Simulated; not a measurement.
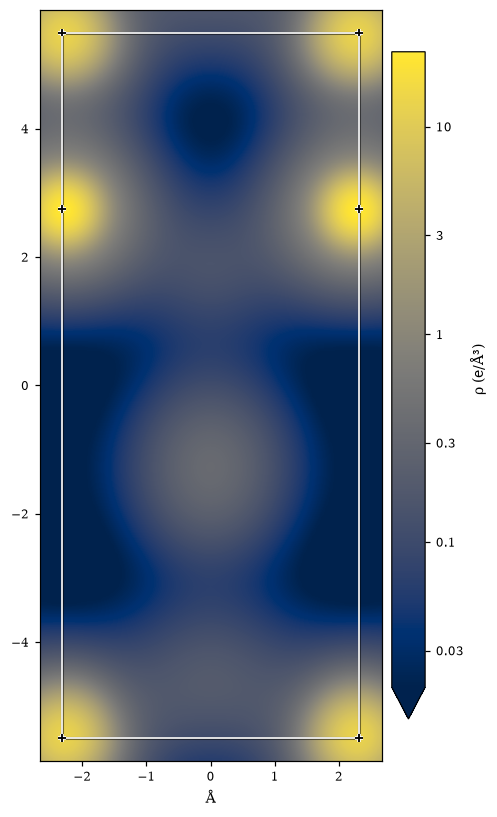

The valence pseudo-density on a plane through atoms (crosses mark nuclei in the plane).

The calculation used DFT, LDA, PAW with the program's default frozen-core files, scalar-relativistic.

Candidates:
A. CuO, a = 2.64 Å, b = 2.64 Å, c = 2.64 Å, α = 90.00°, β = 90.00°, γ = 90.00°. Space group Pm-3m; computed pressure about −17 GPa in this cell; computed without spin polarisation.
B. InSb, a = 4.63 Å, b = 4.63 Å, c = 11.00 Å, α = 90.00°, β = 90.00°, γ = 120.00°. Space group R3m; changed on purpose from its base cell (equal xy, yz and zx shear strains of -2 %, PAW files).

Q: Which candidate gave the map?

A: Candidate B: InSb on the (010) plane of the conventional cell, which holds In and Sb. In–Sb (2.75 Å): the density is about 0.39 e/Å³ at the midpoint.

Of two timed runs behind this (inputs of 2 atoms), the shorter took 3 s of wall time and the longer 19 s, on one thread of Arm Neoverse V2. The hosts were shared with other jobs. The program was a development build.
